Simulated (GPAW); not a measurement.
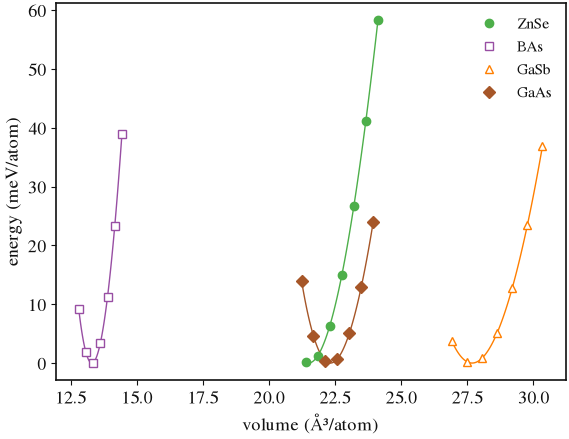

Calculation (GPAW 26.7.0): PAW DFT in plane waves, on a grid or in atomic orbitals, no spin polarisation; energies at scaled volumes of the given cell, shape and fractions fixed, counted from the fit's minimum, third-order Birch-Murnaghan fit. Level: LDA.

```json
{"setting": "occupations", "value": "Fermi–Dirac"}
{"setting": "smearing width", "value": "0.05 eV"}
{"setting": "potentials", "value": "PAW data sets made by gpaw setup for the functional"}
```

Caption: Energy against volume, with one curve for each compound, for BAs, GaAs, GaSb and ZnSe (all in space group F-43m (No. 216)).

Settings that differ: ZnSe: wave cutoff 600 eV, k mesh 7×7×7; BAs: wave cutoff 800 eV, k mesh 8×8×8; GaSb: wave cutoff 600 eV, k mesh 6×6×6; GaAs: wave cutoff 600 eV, k mesh 8×8×8.

The fitted equilibrium volumes, smallest first, are BAs 13.308, ZnSe 21.498, GaAs 22.327, GaSb 27.684 Å³/atom. The fitted bulk moduli, smallest first, are GaSb 53.7, ZnSe 72.2, GaAs 75.7, BAs 148.3 GPa.

One of the inputs:
```
from ase.eos import EquationOfState
from ase.io import Trajectory
from ase.spacegroup import crystal
from ase.units import GPa
from gpaw import GPAW, PW, setup_paths

setup_paths.insert(0, '.')

# Sb 4c
# Ga 4a
atoms = crystal(['Sb', 'Ga'],
                basis=[[0.25, 0.25, 0.25],
                       [0.0, 0.0, 0.0]],
                spacegroup=216, setting=1,  # F-43m
                cellpar=[6.118, 6.118, 6.118, 90.0, 90.0, 90.0],
                primitive_cell=True)

traj = Trajectory('eos.traj', 'w')
volumes, energies = [], []
for x in [0.94, 0.96, 0.98, 1.0, 1.02, 1.04, 1.06]:
    a = atoms.copy()
    a.set_cell(atoms.cell * x**(1 / 3), scale_atoms=True)
    calc = GPAW(mode=PW(600),
                xc='LDA',
                kpts={'size': (6, 6, 6), 'gamma': True},
                occupations={'name': 'fermi-dirac', 'width': 0.05},
                nbands=18,
                convergence={'density': 1e-05, 'energy': 1e-05},
                maxiter=150,
                txt=f'eos-{x:.2f}.txt')
    a.calc = calc
    energies.append(a.get_potential_energy(force_consistent=True))
    volumes.append(a.get_volume())
    p = -a.get_stress()[:3].mean() / GPa
    calc.write(f'eos-{x:.2f}.gpw')
    traj.write(a)
    print(f'{x:.2f} {volumes[-1]:10.4f} A^3 {energies[-1]:14.6f} eV {p:9.3f} GPa', flush=True)

v0, e0, B = EquationOfState(volumes, energies, eos='birchmurnaghan').fit()
print(f'V0 = {v0:.4f} A^3, E0 = {e0:.6f} eV, B0 = {B / GPa:.2f} GPa')
```

Command:
```bash
gpaw-setup -f LDA Ga Sb
OMP_NUM_THREADS=1 python run.py
```

Run times: 4 timed runs behind this (LDA equation of state; inputs of 2 atoms) took 23 to 52 s of wall time each, on one thread of various AMD EPYC, Arm Neoverse and Intel Xeon processors. The hosts were shared, so the times are rough.
